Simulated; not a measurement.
# HfTe2: relaxation and set-up runs

Aim: relax HfTe2, then run the references that a scan would need.

Computed with an electronic-structure code (DFT PBE+D3(BJ), scalar-relativistic, plane waves, PAW, unless a step's input says otherwise).

**Experimental background.**

A printed reference work, data compilation reports, for a bulk crystal of HfTe2: lattice constant a 3.951 Å; lattice constant c 6.659 Å.

How close the calculation comes is told below.

## 1. The system as given

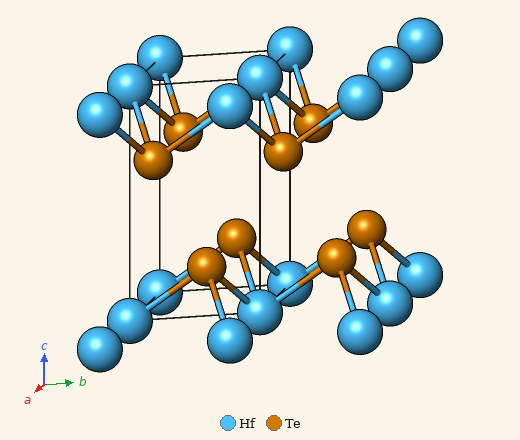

Start, viewed slightly off an axis; hafnium blue, tellurium orange. 2×2×1 cells are drawn. Atoms on the faces are drawn again on the opposite ones.

Coordinates:

```
Hf Te
1.0
     3.99240    0.00000    0.00000
    -1.99620    3.45752    0.00000
     0.00000    0.00000    7.03236
Hf Te
1 2
Cartesian
  0.0000 0.0000 0.0000
  0.0000 2.3050 1.7391
  1.9962 1.1525 5.2933
```

Source of the structure: the Materials Project (structure only).

## 2. Quick check of gap, pressure and forces

Contents of input.yaml:

```yaml
crystal:
  lattice:
    - [3.9924001523, 0.0, 0.0]
    - [-1.9962000762, 3.457519954, 0.0]
    - [0.0, 0.0, 7.03236271]
  atoms:
    - { symbol: Hf, position: [0.0, 0.0, 0.0] }
    - { symbol: Te, position: [0.33333333, 0.66666667, 0.24730065] }
    - { symbol: Te, position: [0.66666667, 0.33333333, 0.75269935] }
basis:
  ecutwfc: 420
kpoints:
  mp_grid: { grid: [6, 6, 4] }
hamiltonian:
  xc: pbe
  pseudopotentials: { kind: paw, paw: { folder: soft_1 } }
  dispersion: d3bj
scf:
  occupations: { method: gaussian, width: 0.1 }
output:
  forces: true
  stress: true
  eigenvalues: true
```

Launch:

```bash
$ dft run input.yaml --threads 1 --pin off --max-ram 3072MiB --backend cpu --events-out ev --progress --plain --runs-dir out
```

The program printed, shortened:

```text
Warning: RAYON_NUM_THREADS=1 ignored (pool sized by the plan → 1); use --threads N
[...]
Pseudopotentials: kind: paw
Pseudopotential: Hf, paw, valence charge 26, recommended cutoff 420 eV (normal), <dir>
Pseudopotential: Te, paw, valence charge 16, recommended cutoff 420 eV (normal), <dir>
Functional definition: PBE
[...]
Crystal: 3 atoms, lattice volume = 97.073 Å³
Basis set: ecut = 420 eV, 1943 PW (Γ), exchange–correlation on 54×54×96 points (8 copies of the dense FFT grid, shifted against one another)
Bands: 35, of which v1, the nominal top of the filled ones, is band 29 counted from 1 (28 counted from 0)
Symmetry: 12 space group operations
Space group: P-3m1 (ITA 164), of the structure as read, at distance tolerance 4.6e-5 Å
[...]
SCF iter   9: F=-29685.973448 eV  HF=-29685.973448 eV  |F-HF|=2.26e-8  |Δ(HF+E_count)|=   1.05e-7  Δρ=5.69e-6  dr2=4.79e-8  ethr=1.72e-10  ⟨swp⟩=7.8  Hψ=4139  notcnv=0
[...]
SCF converged after 9 iterations
Free energy (F): -29685.973448 eV
[...]
E sigma→0 (E₀):  -29685.970297 eV
Entropy (-TS):   -0.006303 eV (-2.101 meV/atom)
Fermi energy:    9.825797 eV
[...]
--- Forces (eV/Å), atoms counted from 1 ---
  atom   1  Hf     0.00000000     0.00000000     0.00000000
  atom   2  Te     0.00000000     0.00000000     0.25165472
  atom   3  Te    -0.00000000    -0.00000000    -0.25165472
[...]
--- Stress (GPa, compression-positive) ---
       -1.927393      -0.000000      -0.000000
       -0.000000      -1.927393       0.000000
       -0.000000       0.000000      -0.460569
  P = ⅓ Tr σ = -1.4385 GPa (-14.385 kbar)
--- Band table (eV; the first three rows and the last of 24) ---
[...]
```

It took 4.9 s on 1 thread of Arm Neoverse V2, shared host; peak memory 0.37 GiB.

The probe gives pressure -1.4 GPa, largest force 0.25 eV/Å, gap on this mesh none (metal). The gap decides the next run's mesh: 12×12×6 points.

## 3. Full relaxation

input.yaml, as its differences from that of step 2:

```diff
@@ -12,3 +12,3 @@
 kpoints:
-  mp_grid: { grid: [6, 6, 4] }
+  mp_grid: { grid: [12, 12, 6] }
 hamiltonian:
@@ -23 +23,6 @@
   eigenvalues: true
+relax:
+  adjacent_minimum: "off"
+  f_tol: 0.005
+  max_steps: 80
+  cell: { stress_tol: 0.05 }
```

Launch:

```bash
$ dft run input.yaml --threads 1 --pin off --max-ram 3072MiB --backend cpu --events-out ev --progress --plain --runs-dir out
```

The program printed:

```text
Warning: RAYON_NUM_THREADS=1 ignored (pool sized by the plan → 1); use --threads N
Engine: dft, aarch64-unknown-linux-gnu
[... 4 set-up lines as earlier in the session ...]
  parameter kappa = 0.804
  parameter beta = 0.06672455060314922
  exchange = pbe_x(kappa = kappa, mu = beta*pi^2/3)
  correlation = pbe_c(beta = beta)
Crystal: 3 atoms, lattice volume = 97.073 Å³
Basis set: ecut = 420 eV, 1943 PW (Γ), exchange–correlation on 54×54×96 points (8 copies of the dense FFT grid, shifted against one another)
Bands: 35, of which v1, the nominal top of the filled ones, is band 29 counted from 1 (28 counted from 0)
[... 2 set-up lines as earlier in the session ...]
k-points: 100 of 864
Non-local potential: Hf, projectors of the file, l = 0: 3, l = 1: 2, l = 2: 2, l = 3: 3
Non-local potential: Te, projectors of the file, l = 0: 2, l = 1: 2, l = 2: 2, l = 3: 1
PAW form: soft (Blöchl's): semilocal exchange-correlation on the pseudo side does not see the compensation charge
PAW one-centre angular grid: Hf, 590 points (default); XC on 64 Gauss nodes
PAW one-centre angular grid: Te, 590 points (default); XC on 64 Gauss nodes
Initial density: superposition of atomic densities (chi_scale 0.1, normalization cell, long waves kept (reshape's long-wave potential 0.12 eV rms))
Initial wavefunctions: pseudopotential atomic-orbital guess
Functional: x = pbe(κ = 0.804, μ = 0.2195149727645171), c = pbe(β = 0.06672455060314922)
SCF iter   1: F=—  HF=-29690.134385 eV  |F-HF|=—  |Δ(HF+E_count)|=         —  Δρ=8.75e-2  dr2=3.28e1  ethr=3.10e-3  ⟨swp⟩=6.1  Hψ=13605  notcnv=0
preconditioner: auto → LDOS  [metal: Δε(μ)=0.002 eV  Ē_g=12.765 eV  σ=0.100 eV  W_gap=0.01  n_scr=22 (ndim 8)  ℏωp=20.6 eV  f_vac=0.075  D(μ)=3.03/eV (n_scr^D=22)  β→1.0]
SCF iter   2: F=—  HF=-29686.376860 eV  |F-HF|=—  |Δ(HF+E_count)|=    3.76e0  Δρ=3.91e-2  dr2=1.72e0  ethr=3.10e-3  ⟨swp⟩=4.6  Hψ=8720  notcnv=0  defer=109
preconditioner: auto → Kerker (q_TF=auto, 2.504 Å⁻¹)  [metal: Δε(μ)=0.032 eV  Ē_g=10.849 eV  σ=0.100 eV  W_gap=0.18  n_scr=22 (ndim 8)  ℏωp=20.6 eV  f_vac=0.095  D(μ)=0.27/eV (n_scr^D=0)  β→0.5]
SCF iter   3: F=—  HF=-29686.026449 eV  |F-HF|=—  |Δ(HF+E_count)|=   3.50e-1  Δρ=1.14e-2  dr2=1.57e-1  ethr=2.97e-3  ⟨swp⟩=3.1  Hψ=7098  notcnv=0  defer=109
SCF iter   4: F=—  HF=-29686.011122 eV  |F-HF|=—  |Δ(HF+E_count)|=   1.53e-2  Δρ=7.07e-3  dr2=7.21e-2  ethr=2.70e-4  ⟨swp⟩=2.0  Hψ=6840  notcnv=0  defer=112
SCF iter   5: F=—  HF=-29685.997109 eV  |F-HF|=—  |Δ(HF+E_count)|=   1.40e-2  Δρ=2.40e-3  dr2=3.04e-2  ethr=1.24e-4  ⟨swp⟩=2.0  Hψ=5640  notcnv=0  defer=112
SCF iter   6: F=—  HF=-29685.992567 eV  |F-HF|=—  |Δ(HF+E_count)|=   4.54e-3  Δρ=1.06e-3  dr2=3.56e-3  ethr=5.24e-5  ⟨swp⟩=2.0  Hψ=4949  notcnv=0  defer=112
SCF iter   7: F=—  HF=-29685.993250 eV  |F-HF|=—  |Δ(HF+E_count)|=   6.83e-4  Δρ=4.56e-4  dr2=3.36e-4  ethr=6.15e-6  ⟨swp⟩=2.0  Hψ=4064  notcnv=0  defer=112
SCF iter   8: F=—  HF=-29685.993492 eV  |F-HF|=—  |Δ(HF+E_count)|=   2.42e-4  Δρ=1.18e-4  dr2=1.94e-5  ethr=5.80e-7  ⟨swp⟩=2.9  Hψ=6111  notcnv=0  defer=112
SCF iter   9: F=—  HF=-29685.993527 eV  |F-HF|=—  |Δ(HF+E_count)|=   3.44e-5  Δρ=5.51e-5  dr2=6.82e-6  ethr=3.35e-8  ⟨swp⟩=2.0  Hψ=6368  notcnv=0  defer=112
SCF iter  10: F=—  HF=-29685.993534 eV  |F-HF|=—  |Δ(HF+E_count)|=   7.46e-6  Δρ=2.28e-5  dr2=1.40e-6  ethr=1.18e-8  ⟨swp⟩=2.0  Hψ=4893  notcnv=0  defer=112
SCF iter  11: F=—  HF=-29685.993536 eV  |F-HF|=—  |Δ(HF+E_count)|=   1.40e-6  Δρ=1.14e-5  dr2=3.05e-7  ethr=2.42e-9  ⟨swp⟩=2.0  Hψ=4875  notcnv=0  defer=112
SCF iter  12: F=-29685.993536 eV  HF=-29685.993536 eV  |F-HF|=1.71e-8  |Δ(HF+E_count)|=   5.72e-7  Δρ=3.55e-6  dr2=2.20e-8  ethr=1.72e-10  ⟨swp⟩=13.4  Hψ=17466  notcnv=0
SCF 1 converged in 12 iterations: F = -29685.993536 eV  dr2 = 2.20e-8
relax step   1: F+E_penalty+E_count = -29685.99353617 eV  Δ(F+E_penalty+E_count) = +0.000e0 eV  max|allowed force component| = 2.222e-1 eV/Å  Δτ_max = 0.0000 Å  P = -1.309 GPa  Ω = 97.073 Å³  (12 SCF iters, dr2 threshold 1.00e-7 eV, accepted)
Crystal: 3 atoms, lattice volume = 86.929 Å³
Basis set: ecut = 420 eV, 1679 PW (Γ), exchange–correlation on 54×54×96 points (8 copies of the dense FFT grid, shifted against one another)
Initial density: handed on by an earlier stage of this run
Initial wavefunctions: those handed on with the density
iter 1 solved again at ethr=2.48e-3 eV; its pass at ethr=3.10e-3 eV (dr2=1.44e0 eV) is discarded
SCF iter   1: F=—  HF=-29686.269550 eV  |F-HF|=—  |Δ(HF+E_count)|=         —  Δρ=1.80e-2  dr2=1.46e0  ethr=2.48e-3  ⟨swp⟩=1.0  Hψ=18171  notcnv=0
preconditioner: auto → LDOS  [metal: Δε(μ)=0.076 eV  Ē_g=11.603 eV  σ=0.100 eV  W_gap=0.36  n_scr=22 (ndim 8)  ℏωp=21.8 eV  f_vac=0.021  D(μ)=0.76/eV (n_scr^D=2)  β→1.0]
SCF iter   2: F=—  HF=-29686.656411 eV  |F-HF|=—  |Δ(HF+E_count)|=   3.87e-1  Δρ=2.68e-2  dr2=3.79e0  ethr=2.48e-3  ⟨swp⟩=4.1  Hψ=8440  notcnv=0  defer=14  recentre
SCF iter   3: F=—  HF=-29686.053557 eV  |F-HF|=—  |Δ(HF+E_count)|=   6.03e-1  Δρ=2.19e-3  dr2=5.29e-3  ethr=2.48e-3  ⟨swp⟩=3.9  Hψ=7519  notcnv=0  defer=106
SCF iter   4: F=—  HF=-29686.053328 eV  |F-HF|=—  |Δ(HF+E_count)|=   2.29e-4  Δρ=6.78e-4  dr2=3.04e-4  ethr=9.13e-6  ⟨swp⟩=2.0  Hψ=6305  notcnv=0  defer=106
SCF iter   5: F=—  HF=-29686.053330 eV  |F-HF|=—  |Δ(HF+E_count)|=   1.48e-6  Δρ=1.15e-4  dr2=1.19e-5  ethr=5.24e-7  ⟨swp⟩=2.0  Hψ=6178  notcnv=0  defer=106
SCF iter   6: F=—  HF=-29686.053325 eV  |F-HF|=—  |Δ(HF+E_count)|=   4.35e-6  Δρ=3.58e-5  dr2=5.89e-7  ethr=2.05e-8  ⟨swp⟩=2.0  Hψ=6382  notcnv=0  defer=106
SCF iter   7: F=-29686.053325 eV  HF=-29686.053325 eV  |F-HF|=5.19e-8  |Δ(HF+E_count)|=   3.26e-7  Δρ=1.74e-5  dr2=2.07e-7  ethr=5.17e-10  ⟨swp⟩=12.0  Hψ=18950  notcnv=0
SCF 2 converged in 7 iterations: F = -29686.053325 eV  dr2 = 2.07e-7
relax step   2: F+E_penalty+E_count = -29686.05332483 eV  Δ(F+E_penalty+E_count) = -5.979e-2 eV  max|allowed force component| = 4.662e-1 eV/Å  Δτ_max = 0.1947 Å  P = -1.637 GPa  Ω = 86.929 Å³  energy of the carried Pulay correction = +1.966e-3 eV  (7 SCF iters, dr2 threshold 3.00e-7 eV, accepted)
Crystal: 3 atoms, lattice volume = 87.481 Å³
Basis set: ecut = 420 eV, 1727 PW (Γ), exchange–correlation on 54×54×96 points (8 copies of the dense FFT grid, shifted against one another)
iter 1 solved again at ethr=3.99e-5 eV; its pass at ethr=3.10e-3 eV (dr2=2.32e-2 eV) is discarded
SCF iter   1: F=—  HF=-29686.087510 eV  |F-HF|=—  |Δ(HF+E_count)|=         —  Δρ=2.55e-3  dr2=2.14e-2  ethr=3.99e-5  ⟨swp⟩=1.1  Hψ=17389  notcnv=0
preconditioner: auto → LDOS  [metal: Δε(μ)=0.016 eV  Ē_g=11.519 eV  σ=0.100 eV  W_gap=0.09  n_scr=22 (ndim 8)  ℏωp=21.7 eV  f_vac=0.031  D(μ)=0.90/eV (n_scr^D=2)  β→1.0]
SCF iter   2: F=—  HF=-29686.091375 eV  |F-HF|=—  |Δ(HF+E_count)|=   3.87e-3  Δρ=3.03e-3  dr2=4.29e-2  ethr=3.70e-5  ⟨swp⟩=2.2  Hψ=6944  notcnv=0
SCF iter   3: F=—  HF=-29686.084645 eV  |F-HF|=—  |Δ(HF+E_count)|=   6.73e-3  Δρ=7.77e-4  dr2=2.25e-3  ethr=3.70e-5  ⟨swp⟩=2.0  Hψ=4087  notcnv=0
SCF iter   4: F=—  HF=-29686.084321 eV  |F-HF|=—  |Δ(HF+E_count)|=   3.24e-4  Δρ=1.15e-4  dr2=6.05e-6  ethr=3.89e-6  ⟨swp⟩=2.3  Hψ=5551  notcnv=0
SCF iter   5: F=—  HF=-29686.084308 eV  |F-HF|=—  |Δ(HF+E_count)|=   1.27e-5  Δρ=6.51e-5  dr2=2.21e-6  ethr=1.04e-8  ⟨swp⟩=2.8  Hψ=7727  notcnv=0
SCF iter   6: F=-29686.084308 eV  HF=-29686.084308 eV  |F-HF|=1.04e-7  |Δ(HF+E_count)|=   2.55e-7  Δρ=2.04e-5  dr2=1.05e-7  ethr=5.17e-10  ⟨swp⟩=5.9  Hψ=21458  notcnv=0
SCF 3 converged in 6 iterations: F = -29686.084308 eV  dr2 = 1.05e-7
relax step   3: F+E_penalty+E_count = -29686.08430834 eV  Δ(F+E_penalty+E_count) = -3.098e-2 eV  max|allowed force component| = 9.297e-2 eV/Å  Δτ_max = 0.0330 Å  P = -0.678 GPa  Ω = 87.481 Å³  energy of the carried Pulay correction = +1.850e-3 eV  (6 SCF iters, dr2 threshold 3.00e-7 eV, accepted)
[... 12 lines left out ...]
relax step   4: F+E_penalty+E_count = -29686.08977915 eV  Δ(F+E_penalty+E_count) = -5.471e-3 eV  max|allowed force component| = 1.496e-3 eV/Å  Δτ_max = 0.0268 Å  P = +0.204 GPa  Ω = 85.439 Å³  energy of the carried Pulay correction = +2.284e-3 eV  (7 SCF iters, dr2 threshold 3.00e-7 eV, accepted)
[... 10 lines left out ...]
relax step   5: F+E_penalty+E_count = -29686.09020633 eV  Δ(F+E_penalty+E_count) = -4.272e-4 eV  max|allowed force component| = 1.398e-3 eV/Å  Δτ_max = 0.0114 Å  P = -0.026 GPa  Ω = 86.147 Å³  energy of the carried Pulay correction = +2.132e-3 eV  (5 SCF iters, dr2 threshold 3.00e-7 eV, accepted)
[... 9 lines left out ...]
relax step   6: F+E_penalty+E_count = -29686.09024744 eV  Δ(F+E_penalty+E_count) = -4.111e-5 eV  max|allowed force component| = 1.118e-4 eV/Å  Δτ_max = 0.0017 Å  P = -0.000 GPa  Ω = 86.051 Å³  energy of the carried Pulay correction = +2.152e-3 eV  (5 SCF iters, dr2 threshold 8.48e-9 eV, accepted)
Basis set: ecut = 420 eV, 1689 PW (Γ), exchange–correlation on 54×54×90 points (8 copies of the dense FFT grid, shifted against one another)
Initial wavefunctions: pseudopotential atomic-orbital guess (no wavefunctions were taken with the density)
iter 1 solved again at ethr=5.33e-7 eV; its pass at ethr=3.10e-3 eV (dr2=3.09e-4 eV) is discarded
SCF iter   1: F=—  HF=-29686.088511 eV  |F-HF|=—  |Δ(HF+E_count)|=         —  Δρ=1.06e-4  dr2=2.14e-6  ethr=5.33e-7  ⟨swp⟩=3.1  Hψ=23186  notcnv=0
preconditioner: auto → LDOS  [metal: Δε(μ)=0.009 eV  Ē_g=11.559 eV  σ=0.100 eV  W_gap=0.05  n_scr=22 (ndim 8)  ℏωp=21.9 eV  f_vac=0.026  D(μ)=0.83/eV (n_scr^D=2)  β→1.0]
SCF iter   2: F=—  HF=-29686.088531 eV  |F-HF|=—  |Δ(HF+E_count)|=   2.00e-5  Δρ=9.37e-5  dr2=5.59e-6  ethr=3.68e-9  ⟨swp⟩=3.0  Hψ=7560  notcnv=0
SCF iter   3: F=—  HF=-29686.088522 eV  |F-HF|=—  |Δ(HF+E_count)|=   9.12e-6  Δρ=3.23e-5  dr2=1.21e-6  ethr=3.68e-9  ⟨swp⟩=3.0  Hψ=7094  notcnv=0
SCF iter   4: F=—  HF=-29686.088521 eV  |F-HF|=—  |Δ(HF+E_count)|=   6.15e-7  Δρ=5.80e-6  dr2=8.16e-8  ethr=2.08e-9  ⟨swp⟩=2.0  Hψ=6400  notcnv=0
SCF iter   5: F=—  HF=-29686.088521 eV  |F-HF|=—  |Δ(HF+E_count)|=   2.36e-8  Δρ=1.64e-6  dr2=9.14e-10  ethr=1.41e-10  ⟨swp⟩=2.0  Hψ=4999  notcnv=0
SCF iter   6: F=—  HF=-29686.088521 eV  |F-HF|=—  |Δ(HF+E_count)|=   1.86e-9  Δρ=5.18e-7  dr2=1.32e-10  ethr=1.58e-12  ⟨swp⟩=2.0  Hψ=6404  notcnv=0
SCF iter   7: F=-29686.088521 eV  HF=-29686.088521 eV  |F-HF|=1.46e-11  |Δ(HF+E_count)|=  1.13e-10  Δρ=5.38e-8  dr2=1.45e-12  ethr=1.00e-12  ⟨swp⟩=6.7  Hψ=17862  notcnv=0
SCF 7 converged in 7 iterations: F = -29686.088521 eV  dr2 = 1.45e-12
relax step   7: F+E_penalty+E_count = -29686.08852146 eV  Δ(F+E_penalty+E_count) = +1.726e-3 eV  max|allowed force component| = 9.360e-4 eV/Å  Δτ_max = 0.0000 Å  P = -0.010 GPa  Ω = 86.051 Å³  stress off target by 1.62e-2 GPa  SCF on the basis re-selected at this cell (its energy is not comparable with the rows above)  (7 SCF iters)
basis re-selected at this cell: Δ(F+E_penalty+E_count) = +1.726e-3 eV, ΔP = -0.010 GPa vs the last step (what re-selecting the basis moved, of the pressure what is left beyond the Pulay correction that the steps carried, after the strain that the cell walked since its last selection, with what the two solves' SCF thresholds leave and, on support functions, any second-order correction that the steps lacked; it is no measure of the basis error at this ecutwfc). The dense FFT grid was sized anew with the basis: this SCF ran on 27×27×45 points, the steps before it on 27×27×48, so part of this shift can come from that change (see relax.cell in the input reference). This SCF's stress stands 1.62e-2 GPa from its target on what of the cell is left free (relax.cell.stress_tol is 5.00e-2 GPa) and its largest allowed force component is 9.36e-4 eV/Å (relax.f_tol is 5.00e-3 eV/Å): within both
SCF converged after 7 iterations
Free energy (F): -29686.088521 eV
Harris-Foulkes:  -29686.088521 eV  (|F-HF|=1.46e-11)
Internal energy: -29686.084395 eV  (E = F + TS)
E sigma→0 (E₀):  -29686.086458 eV
Entropy (-TS):   -0.004127 eV (-1.376 meV/atom)
Fermi energy:    11.657358 eV
--- Per-component energies (eV) ---
  E_band       = -622.579857
  E_kinetic    = 751.544817
  E_local      = -11438.005836  (includes V_loc(G=0)·N_el)
  E_nonlocal   = 192.926571
  E_hartree    = 5591.421012
  E_xc         = -510.685310
  E_vxc        = -457.851761  (∫ρ·V_xc dr)
  E_paw        = -17041.773515  (= ΣΔE_a)
  E_vpaw       = -854.035947  (= ΣTr[D̂ρ^β])
  E_aug_tail   = 0.000262  (compensation charges beyond the density's cutoff)
  E_ewald      = -7230.142580
  E_disp       = -1.369816  (pairwise vdW)
  E_smearing   = -0.004127  (= −TS)
  E_closure    = 0.000000  (closes the sum)
  Σ components = -29686.088521   (vs F -29686.088521, Δ=0.00e0)
--- Forces (eV/Å), atoms counted from 1 ---
  atom   1  Hf     0.00000000     0.00000000     0.00000000
  atom   2  Te     0.00000000     0.00000000     0.00093601
  atom   3  Te     0.00000000     0.00000000    -0.00093601
  max |Σ_I F_I| component: 9.25e-18 eV/Å
--- Stress (GPa, compression-positive) ---
       -0.007649       0.000000      -0.000000
        0.000000      -0.007649       0.000000
       -0.000000      -0.000000      -0.016168
  P = ⅓ Tr σ = -0.0105 GPa (-0.105 kbar)
--- Band table (eV; the first three rows and the last of 100) ---
  k-point 0: bands = ["-51.1317", "-24.8437", "-24.8437", "-24.8431", "-24.8431", "-24.8267", "-24.8267", "-24.8267", "-24.8266", "-24.8266", "-24.8253", "-19.7291", "-19.7214", "-19.7214", "-1.1027", "-1.0765", "-1.0745", "-1.0626", "-1.0626", "-1.0565", "-1.0565", "-0.8250", "0.8425", "6.0475", "9.6117", "9.6117", "11.9572", "12.2244", "12.2244", "12.3462", "12.6669", "12.6669", "15.4114", "15.4114", "16.0796"]
  k-point 1: bands = ["-51.1317", "-24.8454", "-24.8454", "-24.8414", "-24.8414", "-24.8270", "-24.8270", "-24.8266", "-24.8262", "-24.8262", "-24.8254", "-19.7291", "-19.7214", "-19.7214", "-1.1040", "-1.0765", "-1.0756", "-1.0626", "-1.0626", "-1.0565", "-1.0565", "-0.7456", "0.6848", "6.3488", "9.6363", "9.6363", "11.0276", "12.1263", "12.1263", "12.6587", "12.6587", "12.8135", "15.5814", "15.5814", "16.1742"]
  k-point 2: bands = ["-51.1317", "-24.8468", "-24.8468", "-24.8400", "-24.8400", "-24.8274", "-24.8274", "-24.8263", "-24.8260", "-24.8260", "-24.8256", "-19.7291", "-19.7214", "-19.7214", "-1.1058", "-1.0767", "-1.0765", "-1.0626", "-1.0626", "-1.0565", "-1.0565", "-0.5247", "0.3202", "7.1291", "9.6888", "9.6888", "9.7496", "11.9433", "11.9433", "12.6410", "12.6410", "13.0500", "15.9383", "15.9383", "16.4208"]
  k-point 99: bands = ["-51.1294", "-24.8487", "-24.8436", "-24.8436", "-24.8382", "-24.8255", "-24.8254", "-24.8254", "-24.8243", "-24.8218", "-24.8218", "-19.7821", "-19.7821", "-19.6997", "-1.0891", "-1.0869", "-1.0680", "-1.0680", "-1.0623", "-1.0623", "-1.0555", "1.0839", "1.0839", "7.5284", "7.5284", "7.5418", "8.4260", "9.6552", "9.6552", "13.3506", "13.3506", "13.4116", "16.3649", "16.3649", "18.0014"]
--- Relaxed structure (6 steps of the walk, 6 accepted, 1 SCFs on fresh bases) ---
  F+E_penalty+E_count = -29686.08852146 eV   max|allowed force component| = 9.360e-4 eV/Å   (the final SCF, on the basis selected at the relaxed cell)
  cell:  # Å, volume = 86.0510 Å³
    - [3.88890768000494, 2.8119171365440157e-11, 6.7713392940020065e-18]
    - [-1.944453840026822, 3.367892843842623, -1.3542678588003976e-17]
    - [1.1927289883710097e-17, -2.065867207484314e-17, 6.570069355977657]
  atoms:
    - { symbol: Hf, position: [-2.769675361199258e-34, -1.92638301815599e-34, 3.289029206850656e-19] }
    - { symbol: Te, position: [0.33333333333333337, 0.6666666666666666, 0.27272482990598207] }
    - { symbol: Te, position: [0.6666666666666667, 0.3333333333333333, 0.727275170094018] }
```

It took 2.2 min on 1 thread of Arm Neoverse V2, shared host; peak memory 0.53 GiB.

Step by step:

```
step  E - E(step 1) (eV/cell)  largest force component (eV/Å)  pressure (GPa)  volume (Å³)
   1                   0.0000                          0.2222           -1.31        97.07
   2                  -0.0598                          0.4662           -1.64        86.93
   3                  -0.0908                          0.0930           -0.68        87.48
   4                  -0.0962                          0.0015            0.20        85.44
   5                  -0.0967                          0.0014           -0.03        86.15
   6                  -0.0967                          0.0001            0.00        86.05
   7                  -0.0950                          0.0009           -0.01        86.05
```

Step 1 is the start. Step 7 repeats the geometry before it on a plane-wave basis chosen anew for that cell, so its energy need not be comparable with the rows above.

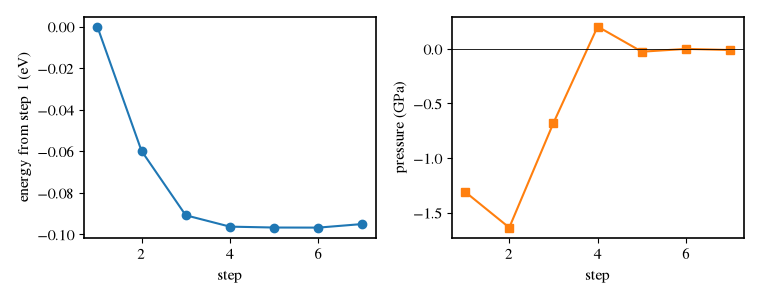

Energy and pressure along the relaxation.

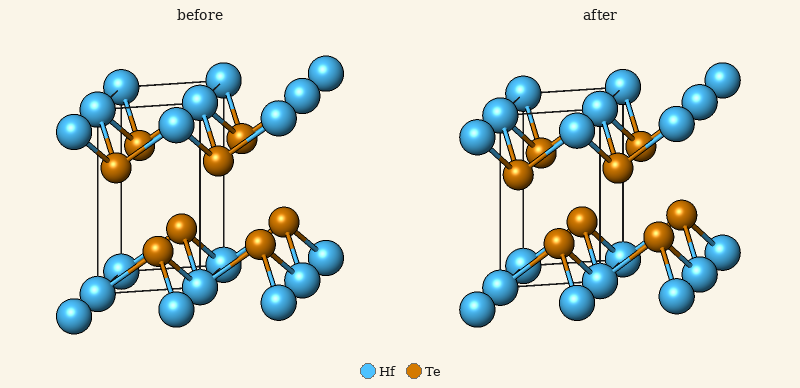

The structure before (left) and after (right) the relaxation, drawn at the same scale.

|  | before | after | change |
| --- | --- | --- | --- |
| a (Å) | 3.992 | 3.889 | -2.6 % |
| b (Å) | 3.992 | 3.889 | -2.6 % |
| c (Å) | 7.032 | 6.570 | -6.6 % |
| volume (Å³/atom) | 32.36 | 28.68 | -11.4 % |
| shortest distance (Å) | 2.887 | 2.873 | -0.5 % |
| space group (0.01 Å) | P-3m1 | P-3m1 | same |

The run keeps the 12 symmetry operations of the start, so it could not have lowered the symmetry.

(Continued in part 2 of 4.)
